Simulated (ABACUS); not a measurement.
## Fields calculation of Th (part 3 of 3)

Th (Im-3m, 1 atom in the cell); Kohn-Sham DFT of a periodic cell, LDA-PW92, spin-orbit coupling, PseudoDojo NC FR 0.4 PBE standard, unnamed-code NC actinides, spin-polarised (ABACUS 3.10.1); cutoff 1360.57 eV, 6×6×6 k-mesh, Gaussian smearing of 0.2 eV, collinear spins. The structure derives from an entry of the Crystallography Open Database. The settings are looser than a standard set-up, so the numbers are not reference values.

Geometry of the input (Å; fractional positions):
```
-2.0550  2.0550  2.0550
2.0550  -2.0550  2.0550
2.0550  2.0550  -2.0550
Th 0.0000  0.0000  0.0000
```

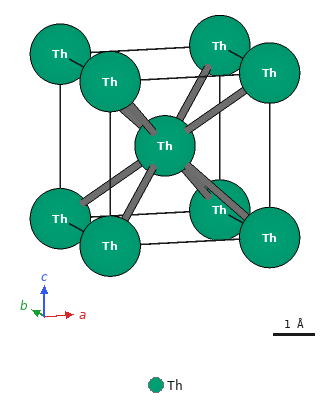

**Figure 1.** The structure (ball-and-stick view of the cell 2 times as large as that of the calculation, set on its symmetry axes, seen slightly off an axis). An atom can appear more than once, as a periodic image.

### Key numbers

| quantity | value |
| --- | --- |
| outcome | converged |
| space group (tolerance 0.01 Å) | Im-3m (229) |
| electrons treated | 22 |
| free energy | −4720.3896 eV |
| Fermi energy | 17.341 eV |
| gap on the k-point mesh | none (metallic) |
| integrated absolute moment | 0.00 μB |
| pressure | −14.38 GPa |
| largest force (length of the vector) | under 0.001 eV/Å |
| hardware | 4 threads of AMD EPYC (Zen 5), 16 GiB of memory available, shared host |
| wall time | 4.6 s (CPU time 17 s) |
| peak memory | 0.48 GiB |

### Remarks

The settings depart from the standard set-up of this series, which can bear on the numbers. Points of doubt noted for this run: home made orbitals.
